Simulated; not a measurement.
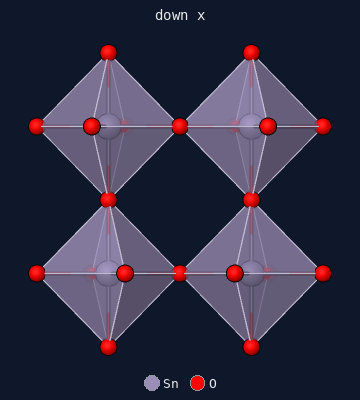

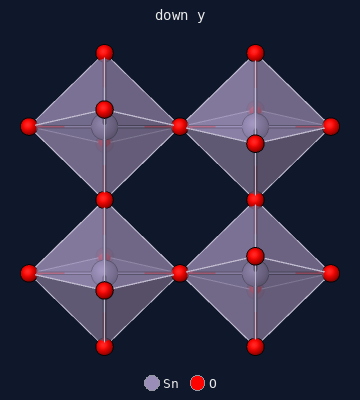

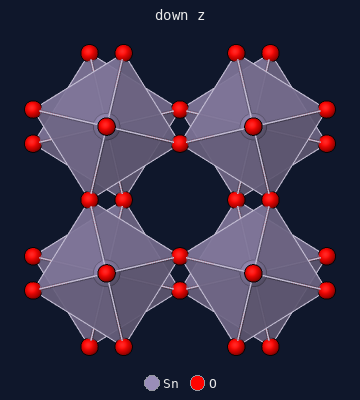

Blocks of 2 × 2 × 2 octahedra, seen down the three pseudocubic axes x, y and z (centre-to-centre directions). The cavity atoms are not drawn.

SrSnO₃: coordinates from a relaxation in a fixed cell with DFT PBE, scalar-relativistic, plane waves, PAW.

**Which atoms centre the octahedra, which link them, and which fill the cavities?**

Sn at the centres, O at the shared corners, Sr in the cavities: a perovskite-type framework of corner-sharing octahedra.

**Give the tilt system in Glazer's notation, with the angles.**

About x: no tilt; about y: no tilt; about z: out of phase, 13.1°. Glazer symbol a⁰a⁰c⁻ (angles are the components of the best-fitting rigid rotation, averaged over the octahedra).

**What are the Sn–O–Sn angles?**

Sn–O–Sn angles along x: 153.8°; along y: 153.8°; along z: 180.0°.

**Which space group does the whole structure have?**

I4/mcm (No. 140).

Timing: the PBE relaxation behind this (10 atoms in its input) needed 41 s (wall time) on 2 threads of Arm Neoverse V1. Command: `dft run input.yaml --threads 2 --pin off --max-ram 5120MiB --backend cpu --events-out ev --progress --plain --runs-dir out`. The host was shared, and the program was a development build.
